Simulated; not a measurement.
**GdSi₁₅C₁₆ (cell charge −1, with a compensating background) (cell with a defect): density, localisation and related maps**

Input file:

```
crystal:
  lattice:
    - [-4.3797259409, -4.3797259409, 4.3797259409]
    - [4.3797259409, 4.3797259409, 4.3797259409]
    - [-4.3797259409, 4.3797259409, -4.3797259409]
  atoms:
    - { symbol: Gd, position: [0.0, 0.25, 0.0], spin: 7.0 }
    - { symbol: Si, position: [0.2519792007, 0.25, 0.7437837719] }
    - { symbol: Si, position: [0.0, 0.5019792007, 0.7437837719] }
    - { symbol: Si, position: [0.5, 0.25, 0.5] }
    - { symbol: Si, position: [0.2562162281, 0.5062162281, 0.5081954288] }
    - { symbol: Si, position: [0.0, 0.75, 0.5] }
    - { symbol: Si, position: [0.7437837719, 0.25, 0.2519792007] }
    - { symbol: Si, position: [0.5081954288, 0.5062162281, 0.2562162281] }
    - { symbol: Si, position: [0.2562162281, 0.7581954288, 0.2562162281] }
    - { symbol: Si, position: [0.0, -0.0062162281, 0.2519792007] }
    - { symbol: Si, position: [0.7437837719, 0.5019792007, 0.0] }
    - { symbol: Si, position: [0.5, 0.75, 0.0] }
    - { symbol: Si, position: [0.2519792007, -0.0062162281, 0.0] }
    - { symbol: Si, position: [0.7480207993, 0.7418045712, 0.7480207993] }
    - { symbol: Si, position: [0.4918045712, -0.0019792007, 0.7480207993] }
    - { symbol: Si, position: [0.7480207993, -0.0019792007, 0.4918045712] }
    - { symbol: C, position: [0.2933194842, 0.5433194842, 0.2933194842] }
    - { symbol: C, position: [0.4957427319, 0.5022769766, 0.0] }
    - { symbol: C, position: [0.2522769766, 0.7457427319, 0.0] }
    - { symbol: C, position: [0.7477230234, 0.4934657552, 0.7477230234] }
    - { symbol: C, position: [0.5042572681, 0.7542572681, 0.7565342448] }
    - { symbol: C, position: [0.2434657552, -0.0022769766, 0.7477230234] }
    - { symbol: C, position: [0.0, 0.5022769766, 0.4957427319] }
    - { symbol: C, position: [0.7565342448, 0.7542572681, 0.5042572681] }
    - { symbol: C, position: [0.5042572681, 0.0065342448, 0.5042572681] }
    - { symbol: C, position: [0.2522769766, 0.25, 0.4957427319] }
    - { symbol: C, position: [0.0, 0.7457427319, 0.2522769766] }
    - { symbol: C, position: [0.7477230234, -0.0022769766, 0.2434657552] }
    - { symbol: C, position: [0.4957427319, 0.25, 0.2522769766] }
    - { symbol: C, position: [0.0, -0.0433194842, 0.0] }
    - { symbol: C, position: [0.7066805158, 0.25, 0.0] }
    - { symbol: C, position: [0.0, 0.25, 0.7066805158] }
  host:
    lattice:
      - [0.0, 2.1898629705, 2.1898629705]
      - [2.1898629705, 0.0, 2.1898629705]
      - [2.1898629705, 2.1898629705, 0.0]
    atoms:
      - { symbol: Si, position: [0.25, 0.25, 0.25] }
      - { symbol: C, position: [0.0, 0.0, 0.0] }
total_charge: -1
basis:
  ecutwfc: 420
  xc_grid: 2
kpoints:
  mp_grid: { grid: [2, 2, 2], shift: [0.5, 0.5, 0.5] }
hamiltonian:
  xc: pbe
scf:
  occupations: { method: gaussian, width: 0.02 }
  lower_state_search: "off"
output:
  forces: true
  stress: false
  eigenvalues: true
  populations: true
  hubbard: { sites: [{ species: Gd, l: f }] }
  charged_corrections:
    defect_position: [0.0, 0.25, 0.0]
    epsilon: [[10.3875, 0.0, 0.0], [0.0, 10.3875, 0.0], [0.0, 0.0, 10.3875]]
  write_density: true
  write_potential: true
  elf: true
  volumetric_format: npy
magnetization:
  spin_polarized: true
relax:
  adjacent_minimum: "off"
  f_tol: 0.03
  max_steps: 40
```

Launched as:

```sh
dft run input.yaml --threads 8 --pin off --max-ram 16384MiB --backend cpu --events-out ev --progress --plain --runs-dir out
```

The fields are those of the run's last geometry, not of the input's.

Spin-polarised.

Computed with DFT PBE, scalar-relativistic, plane waves, PAW.

The density is the valence pseudo-density of a PAW calculation; it isn't the true density close to the nuclei.

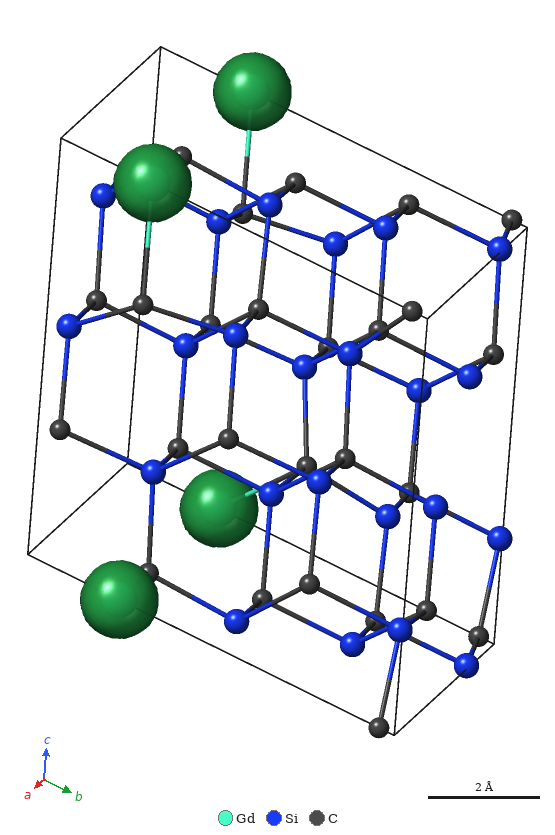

Figure 1. Isosurfaces of the magnetisation density (up minus down) at +1 (green) and −1 e/Å³ (red), seen slightly off an axis. Sticks mark near contacts.

### Which atoms carry the moments, and with what signs?

The largest spin moments sit on Gd: +6.7 μB in one cell of 32 atoms: a single local moment. The cell of the calculation (32 atoms) carries 7.0 μB of net spin moment. Only one sign reaches the isovalue.

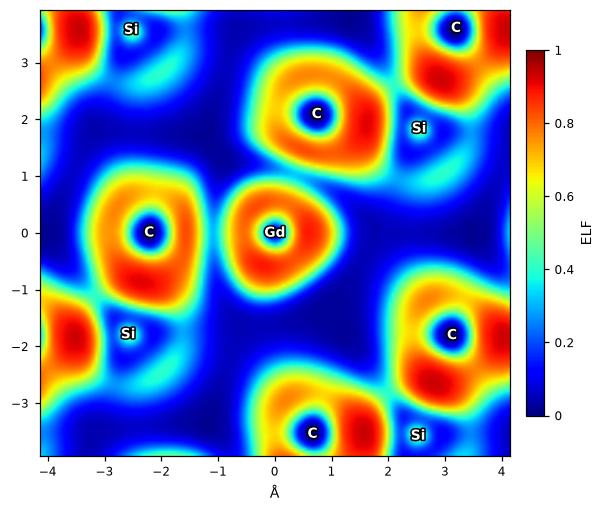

Figure 2. ELF on the (011̄) plane of the calculation cell.

### Describe what can be read from this map.

- Atoms in the plane: Gd, Si and C.
- Si–C (1.83 Å): the ELF peaks at about 0.90 between the atoms (localised, covalent bonding).
- Gd–C (2.21 Å): the ELF peaks at about 0.85 in the valence shell of C, 0.7 Å from its nucleus, and drops to about 0.30 between the two atoms.
- Si–C (1.86 Å): the ELF peaks at about 0.95 between the atoms: a shared electron pair.
- The features right at Gd lie inside the PAW spheres, where the map follows smoothed inner orbitals and isn't to be read closely.

### Metal or insulator at this level of theory?

It is gapped, with a Kohn–Sham gap of 1.7 eV at the computed k-points, an upper bound to the gap of this method.

The PBE relaxation behind this (32 atoms in its input) needed 20 s on 8 threads of Arm Neoverse V1, with a peak memory of 1.1 GiB. The machine was shared with other jobs. The program was a development build.
